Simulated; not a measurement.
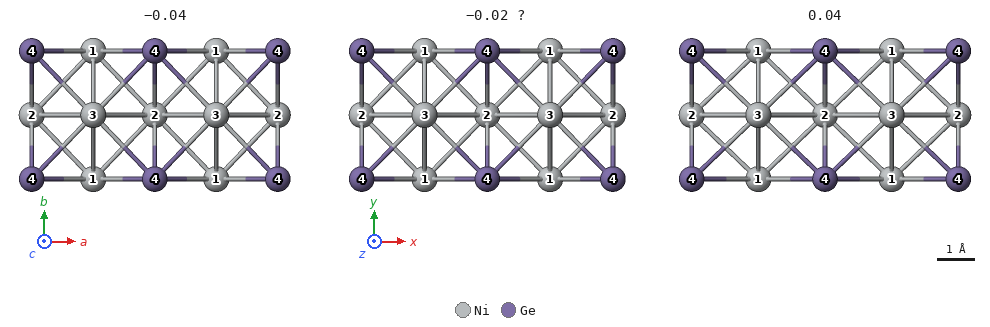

Energy scan for crystalline Ni$_{3}$Ge (Pm-3m), in which the cell is strained along x alone, with the atoms kept at their fractional coordinates. x, y and z are the Cartesian axes of the input. Style: ball-and-stick. Shown: the cell of the calculation, repeated 2 × 1 × 2 with one cell outlined, along the c axis.

Level of theory: DFT PBEsol, scalar-relativistic, plane waves, PAW. (plane-wave cutoff 420 eV; k-point mesh 14 × 14 × 14; occupations gaussian; smearing width 0.15 eV; no spin polarisation). Energies (free energies at the smearing named) are counted from the relaxed crystal.

```tsv
strain	energy change (meV/atom)
−0.040	18.8
−0.030	10.4
−0.020	?
−0.010	1.1
0.000	0.0
0.010	1.1
0.020	4.2
0.030	9.3
0.035	12.5
0.040	16.2
```

Q: Fill in the missing row.

A: A straight line between the two neighbours gives 5.8 meV/atom. A cubic through the four nearest rows (−0.040, −0.030, −0.010, 0.000) gives, with Lagrange weights, (−0.1667)(18.8) + (0.6667)(10.4) + (0.6667)(1.1) + (−0.1667)(0.0) = 4.5 meV/atom. The calculation gives 4.5 meV/atom, so the cubic is right to the digits shown and the straight line 1.3 meV/atom too high, as the curve bends upwards here.

The whole profile:

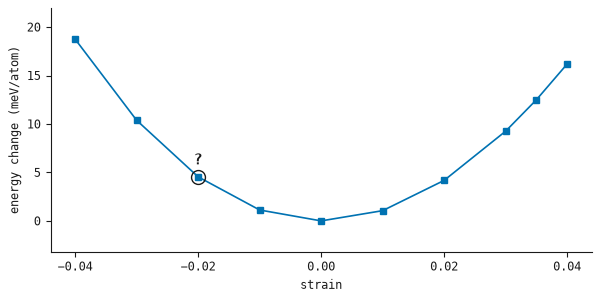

Timing: 10 of the runs behind this (PBEsol single point; inputs of 4 atoms) took 12 to 34 s of wall time each (median 27 s), on one thread of virtual AMD Turin (Zen 5). Launch command: `dft run input.yaml --threads 1 --pin off --max-ram 2560MiB --backend cpu --events-out ev --progress --plain --runs-dir out`. The hosts were shared with other jobs. The program was a development build.
